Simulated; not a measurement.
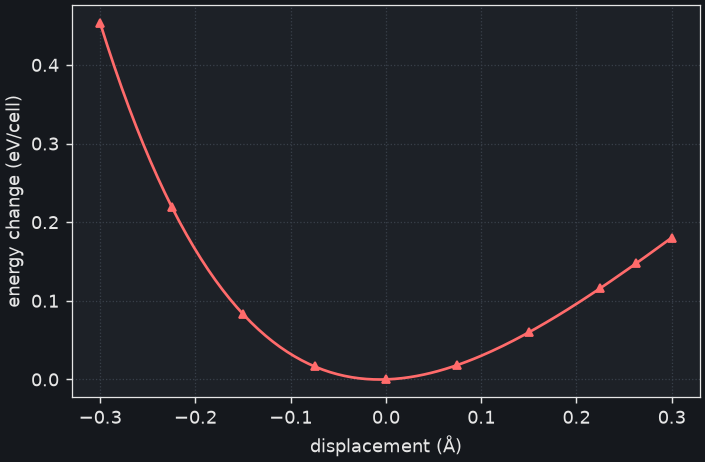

The plot gives the computed energy change against displacement.

Calculation: all atoms of one element of a crystal moved along a line, all else fixed, by plane-wave density functional theory with PAW datasets, free energies less that of the undisturbed cell, pressure positive in compression; scalar-relativistic. Level: r2SCAN, no spin polarisation.

For which of these solids was it computed?
A. CsH, Fm-3m (No. 225), 32.4 Å³/atom, moved element Cs, direction [0.0, 1.0, 0.0]
B. KBr, Fm-3m (No. 225), 35.7 Å³/atom, moved element K, direction [0.0, 0.0, -1.0]
C. BaAlGeH, P3m1 (No. 156), 21.3 Å³/atom, moved element H, direction [0.0, 0.0, 1.0]

Answer. C, BaAlGeH: energy change from 0.0000 eV/cell to 0.4531 eV/cell. The others give: KBr, energy change from 0.0000 eV/cell to 0.0696 eV/cell; CsH, energy change from 0.0000 eV/cell to 0.0125 eV/cell.

For BaAlGeH, limits of the calculation: reference crystal is not relaxed.

For CsH, limits of the calculation: reference crystal is not relaxed.

For KBr, limits of the calculation: reference crystal is not relaxed.

Time and hardware: 27 of the runs behind this (r2SCAN single point; inputs of 2 to 4 atoms) took 5.9 to 18 s of wall time each (median 7.1 s), on one thread of Arm Neoverse N1 or Arm Neoverse V1. The hosts were shared with other jobs. The program was a development build.
